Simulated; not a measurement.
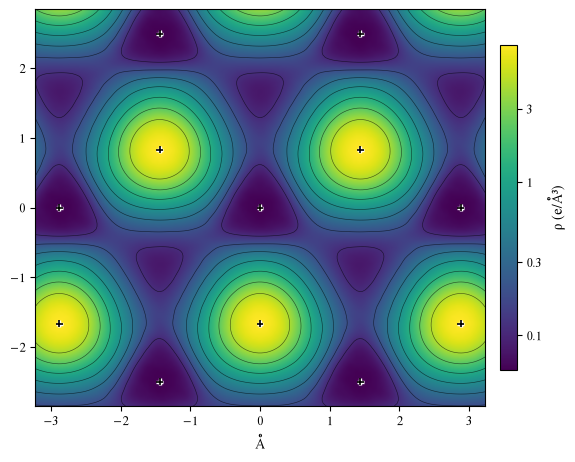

The valence electron density on a plane through atoms (crosses mark nuclei in the plane).

These are results of an electronic-structure code, DFT r2SCAN, scalar-relativistic, plane waves, PAW, not measurements.

Candidates:
A. Al$_{2}$O$_{3}$, a = 2.88 Å, b = 2.88 Å, c = 17.30 Å, α = 90.00°, β = 90.00°, γ = 120.00°. Space group R3m; a structure from a database of computed crystals, not necessarily the ambient phase; changed on purpose from its base cell (strain -0.040 along x and y, +0.000 along z, atoms carried along); not relaxed (largest force 0.5 eV/Å); computed pressure about 26 GPa in this cell.
B. Te$_{2}$Mo, a = 6.17 Å, b = 3.56 Å, c = 17.52 Å, α = 90.00°, β = 90.00°, γ = 90.00°. Space group Cm; a structure from a database of computed crystals, not necessarily the ambient phase; changed on purpose from its base cell (all Te atoms moved -0.075 Å, as atom 1 towards its neighbour atom 3 (Mo) at 2.726 A); not relaxed (largest force 1.3 eV/Å); computed without spin polarisation.
C. Ge, a = 4.00 Å, b = 4.00 Å, c = 6.60 Å, α = 90.00°, β = 90.00°, γ = 120.00°. Space group P6₃/mmc; a cell that goes back to a database of computed crystals (as listed there, or changed since), not necessarily the ambient phase.

### Which system is this?

Candidate A: Al$_{2}$O$_{3}$ on the (001) plane of the conventional cell, which holds Al and O. Al–O (1.66 Å): the density is about 0.92 e/Å³ at the midpoint.

Wall time of the runs: r2SCAN single point (2 runs, 3 to 5 atoms), 18 to 44 s each; r2SCAN cell relaxation (4 atoms), 56 s. They ran on one thread of Intel Xeon 6975P-C (Granite Rapids). Launch command: `dft run input.yaml --threads 1 --pin off --max-ram 2560MiB --backend cpu --events-out ev --progress --plain --runs-dir out`. Each time covers all that its run computed. The hosts were shared with other jobs. The program was a development build.
